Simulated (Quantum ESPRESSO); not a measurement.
# Ge: 7 runs along one coordinate

System: Ge (2 atoms in the cell).
Method: Kohn-Sham DFT of a periodic cell, PBEsol, GBRV 1.5 PBEsol, no spin polarisation (Quantum ESPRESSO 7.5).

The 7 runs differ only in the geometry, by an even scaling of the cell at fixed fractional positions. The structure derives from a Materials Project entry.

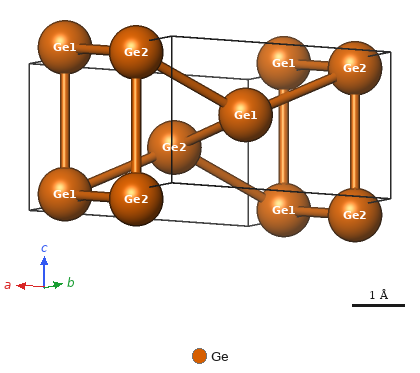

Figure 1. The structure of run 4 (ball-and-stick view of the cell 2 times as large as that of the calculation, set on its symmetry axes, seen at an oblique angle; atoms are numbered from 1 in the order of the input). An atom can appear more than once, as a periodic image.

**Input of run 4**
```
&CONTROL
  calculation = 'scf'
  prefix = 'pwscf'
  outdir = './tmp'
  pseudo_dir = './pseudo'
  tstress = .true.
  disk_io = 'nowf'
/
&SYSTEM
  ibrav = 0
  nat = 2
  ntyp = 1
  ecutwfc = 45
  ecutrho = 360
  nbnd = 21
  occupations = 'smearing'
  smearing = 'fd'
  degauss = 0.00367493
/
&ELECTRONS
  conv_thr = 4d-10
  electron_maxstep = 120
  mixing_beta = 0.5
/
ATOMIC_SPECIES
Ge    72.6300 ge_pbesol_v1.4.uspp.F.UPF
CELL_PARAMETERS angstrom
  -2.4958980000    2.6508630000    1.4369470000
   2.4958980000   -2.6508630000    1.4369470000
   2.4958980000    2.6508630000   -1.4369470000
ATOMIC_POSITIONS crystal
Ge     0.3140570000    0.0640570000    0.2500000000
Ge     0.6859430000    0.9359430000    0.7500000000
K_POINTS automatic
11 11 11 0 0 0
```

Command:
```bash
OMP_NUM_THREADS=1 mpirun -n 2 pw.x -nk 2 -in pw.in > pw.out
```

Lattice vectors (Å) and fractional positions of run 4:
```
  -2.495898    2.650863    1.436947
   2.495898   -2.650863    1.436947
   2.495898    2.650863   -1.436947
Ge  0.314057  0.064057  0.250000
Ge  0.685943  0.935943  0.750000
```

Run 3 differs from it as follows:
```diff
-  -2.4958980000    2.6508630000    1.4369470000
-   2.4958980000   -2.6508630000    1.4369470000
-   2.4958980000    2.6508630000   -1.4369470000
+  -2.4791465020    2.6330714371    1.4273027698
+   2.4791465020   -2.6330714371    1.4273027698
+   2.4791465020    2.6330714371   -1.4273027698
```

**Results, with one run withheld**

```csv
run,volume per atom (Å³),"free energy per atom, from the lowest run given (meV)",pressure (GPa)
1,17.874,3.31,2.15
2,18.254,0.00,0.34
3,18.634,?,?
4,19.014,5.09,−2.69
5,19.395,12.62,−3.95
6,19.775,22.96,−5.07
7,20.155,35.81,−6.06
```

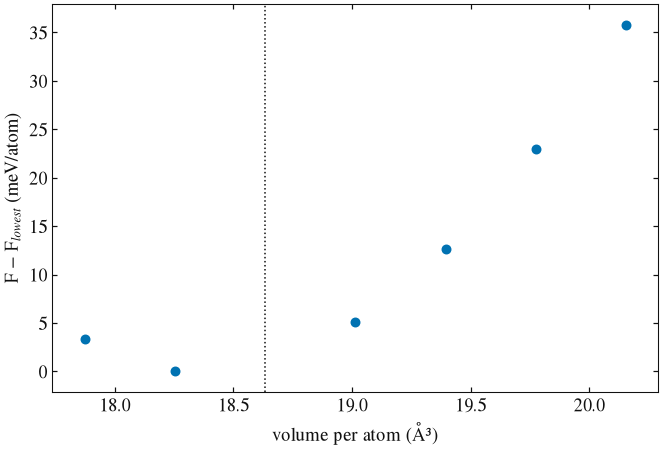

Figure 2. Free energy per atom of the runs given; the dotted line marks run 3.

Estimate the energy of run 3 from the others.

A cubic polynomial in V^(−2/3) (the Birch–Murnaghan form), fitted to the 6 runs given, misses them by at most 0.01 meV per atom. With x = V^(−2/3) − 0.14020 Å⁻², it reads F = 5.6521 − 3368.8 x + 4.8208e+05 x² + 1.4098e+06 x³ (meV per atom). At run 3 it gives 0.75 meV per atom, and the run itself gives 0.74. The slope of the fit gives a pressure −dF/dV of −1.10 GPa there, and the run prints −1.27 GPa. The two needn't agree exactly: the fit is approximate, and the printed stress is taken on a finite basis. The fit has its minimum at 18.369 Å³ per atom, where V d²F/dV² gives 79.4 GPa. Cell shape and fractional positions are held, so this is the stiffness under even scaling; the relaxed bulk modulus wasn't computed.

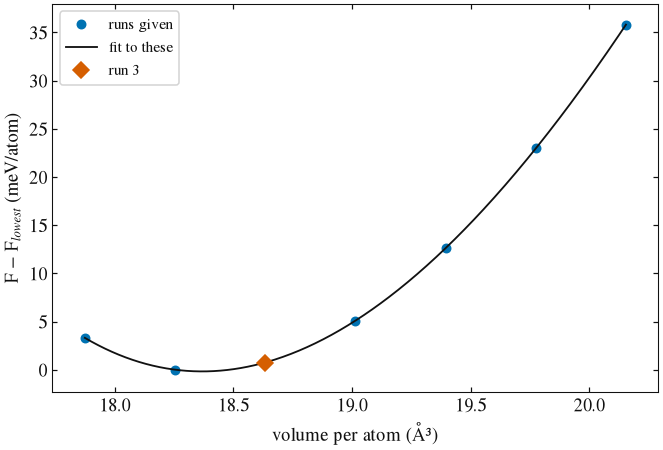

Figure 3. The fit and the withheld run.

**Some lines of the output (run 3)**
```
[...]
     unit-cell volume          =     251.4997 (a.u.)^3
     number of k points=   216  Fermi-Dirac smearing, width (Ry)=  0.0037
     total energy              =    -426.35521882 Ry
     total energy              =    -426.35567037 Ry
     total energy              =    -426.35569550 Ry
     total energy              =    -426.35569827 Ry
     total energy              =    -426.35569857 Ry
     total energy              =    -426.35569861 Ry
     the Fermi energy is    10.8518 ev
!    total energy              =    -426.35569861 Ry
     The total energy is F=E-TS. E is the sum of the following terms:
     Computing stress (Cartesian axis) and pressure
          total   stress  (Ry/bohr**3)                   (kbar)     P=      -12.66
```

Run times: 7 timed runs behind this (PBEsol single point; inputs of 2 atoms) took 25 to 44 s of wall time each (median 26 s), on 2 MPI ranks of Arm Neoverse V2. The hosts were shared with other jobs.
